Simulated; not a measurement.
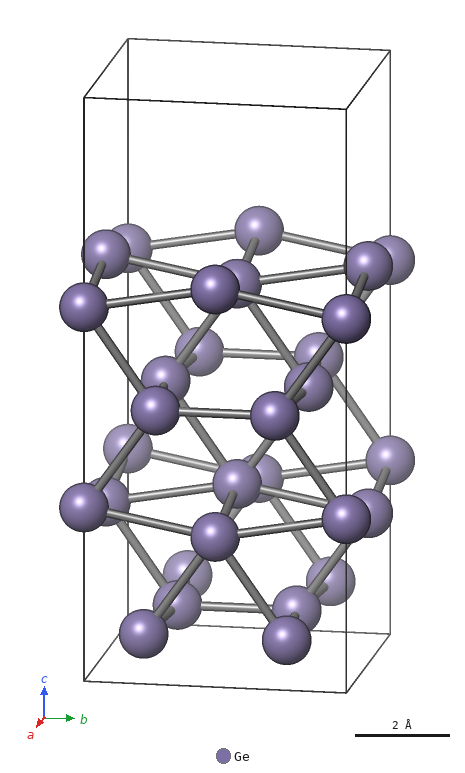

A ball-and-stick rendering, viewed slightly off an axis. Atoms at the boundary of the conventional unit cell (the box) are drawn once for each face, edge or corner they touch.

Unit-cell dimensions: a = 5.224 Å, b = 5.702 Å, c = 12.873 Å, α = 90.00°, β = 90.00°, γ = 90.00°.

Contacts drawn as bonds: Ge–Ge up to 2.93 Å (cut-off distances).

The composition is Ge.

> Identify the Bravais lattice.

Base-centred orthorhombic.

> Space group?

Cmm2 (No. 35).

Provenance: a structure listed in the Materials Project. The crystal was then opened or pressed together across a cut. An electronic-structure calculation with the program was run on it.

At this level of theory the run's own cell isn't at rest (forces up to 0.6 eV/Å), so its distances can differ from those at equilibrium, the more so the softer the solid.

Run time: the PBEsol single point behind this (8 atoms in its input) took 71 s of wall time on 2 threads of Arm Neoverse V2, with a peak memory of 1.2 GiB. The host was shared with other jobs. The program was a development build.
